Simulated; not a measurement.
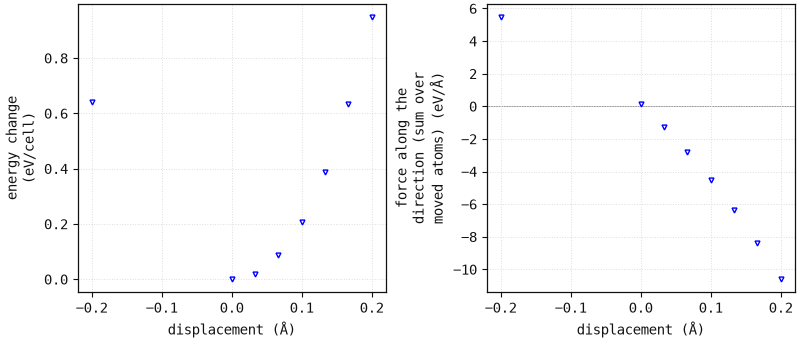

The figure shows the energy change and force along the direction (sum over moved atoms) against displacement for C, space group P6_3/mmc (No. 194).

Structure:
```xyz
8
Lattice="2.5221 0.0000 0.0000 -1.2610 2.1842 0.0000 0.0000 0.0000 8.2371" Properties=species:S:1:pos:R:3 pbc="T T T"
C     0.0000    0.0000    0.7722
C     0.0000    0.0000    4.8908
C     0.0000    0.0000    3.3463
C     0.0000    0.0000    7.4649
C     0.0000    1.4561    1.2870
C     1.2610    0.7281    5.4056
C     0.0000    1.4561    2.8315
C     1.2610    0.7281    6.9501
```

Method: one atom of a crystal moved along a line, all else fixed, by plane-wave density functional theory with PAW datasets, free energies less that of the undisturbed cell; scalar-relativistic. Level: r2SCAN, no spin polarisation.

| setting | value |
| --- | --- |
| wave cutoff | 500 eV |
| k mesh | 12×12×4 |
| occupations | Gaussian |
| smearing width | 0.05 eV |
| k shift | (0, 0, 0) (mesh steps) |
| start | as given |
| moved atom | 5 |
| direction | (0, −0.9428, −0.3333) (Cartesian unit vector) |

The points at displacement −0.1333 Å and −0.0667 Å are left out of the plot. What values does the calculation give there?

| displacement (Å) | energy change (eV/cell) | force along the direction (sum over moved atoms) (eV/Å) |
| --- | --- | --- |
| −0.1333 | 0.3139 | 4.2 |
| −0.0667 | 0.0885 | 2.4 |

Note: reference crystal is not relaxed.

Timing: 10 of the runs behind this (r2SCAN single point; inputs of 8 atoms) needed 2.9 to 35 s of wall time each (median 31 s), on 2 threads of Intel Xeon Platinum 8375C (Ice Lake) or Intel Xeon at 2.5 GHz (Skylake/Cascade Lake). Launch command: `dft run input.yaml --threads 2 --pin off --max-ram 5120MiB --backend cpu --events-out ev --progress --plain --runs-dir out`. The hosts were shared, so the times are rough. The program was a development build.
